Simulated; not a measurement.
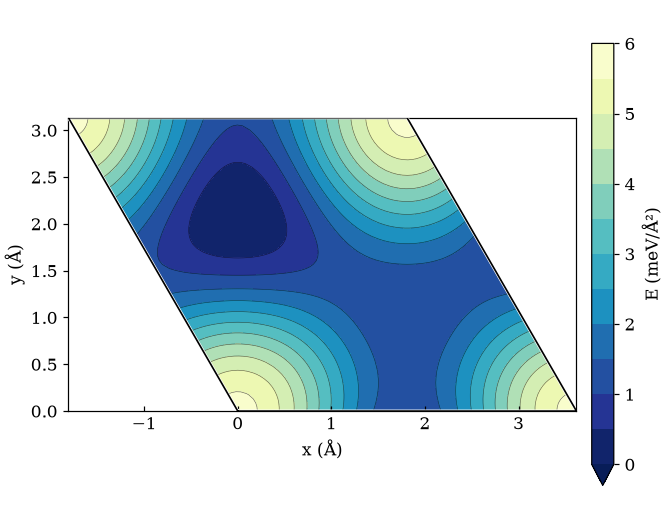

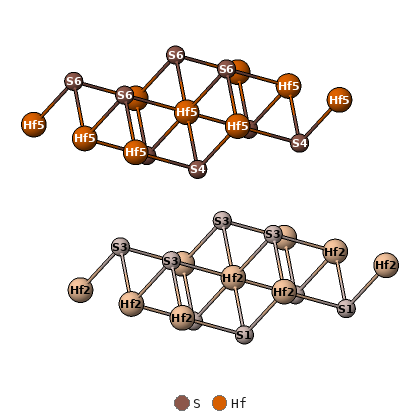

Energy landscape of a bilayer of two HfS₂ sheets (1T type) (6 atoms in the cell). The upper layer of a bilayer is slid over the lower one; relaxed at each slide: nothing; the origin of the map has S4 above S3; the distance between the facing planes is held at 3.24 Å. Places are given modulo a cell vector. The map is drawn in real space over the plane of the slide. Grid: 6 × 6 points; 10 points were computed and 26 follow by symmetry. Energies: meV/Å², counted from the lowest grid point. At a held distance the lowest stacking need not be the one that binds best once the distance relaxes. All numbers below come from an electronic-structure code, DFT PBE+D3(BJ), scalar-relativistic, plane waves, PAW. Settings: cutoff 420 eV, k-mesh 9×9×1, gaussian smearing 0.05 eV, no spin polarisation.

The picture shows filled contours, the outline of one cell of the plane. Between grid points the surface is interpolated. The second picture is the structure at the lowest point; the lower layer is drawn fainter.

**Describe this landscape.**

The lowest grid point is at (2/6, 4/6) of the cell vectors. There is a further well near (4/6, 2/6) of the cell vectors (1.06 meV/Å² above the lowest at that grid point). The highest grid point, (0/6, 0/6) of the cell vectors, lies 5.65 meV/Å² above the lowest. On the interpolated surface the easiest way out of the lowest well to the well at (4/6, 2/6) of the cell vectors passes a barrier of about 1.2 meV/Å². Facing atoms of the upper layer at the lowest point: S above S of a deeper plane, the Hf behind them above Hf; at the highest: S above S, the Hf behind them above S.

The input of one point:

```yaml
crystal:
  lattice:
    - [3.6183523043, 0.0, 0.0]
    - [-1.8091761521, 3.1335850153, 0.0]
    - [0.0, 0.0, 23.3215601229]
  atoms:
    - { symbol: S, position: [0.6666666667, 0.3333333333, 0.1929545012] }
    - { symbol: Hf, position: [0.0, 0.0, 0.2553598473] }
    - { symbol: S, position: [0.3333333333, 0.6666666667, 0.3177651933] }
    - { symbol: S, position: [0.6666666667, 1.3333333333, 0.4566924342] }
    - { symbol: Hf, position: [0.0, 1.0, 0.5190977803] }
    - { symbol: S, position: [0.3333333333, 1.6666666667, 0.5815031264] }
basis:
  ecutwfc: 420
kpoints:
  mp_grid: { grid: [9, 9, 1] }
hamiltonian:
  xc: pbe
  pseudopotentials: { kind: paw, paw: { folder: soft_1 } }
  dispersion: d3bj
scf:
  occupations: { method: gaussian, width: 0.05 }
output:
  forces: true
  eigenvalues: true
efield:
  axis: 3
  dipole_correction: true
  ramp_width: 0.04
```

Each point was launched as `dft run input.yaml --threads 1 --pin off --max-ram 3072MiB --backend cpu --events-out ev --progress --plain --runs-dir out`. Time for the 10 points that were run: 7.8 min on 1 thread of Arm Neoverse V1, with other jobs on the host.
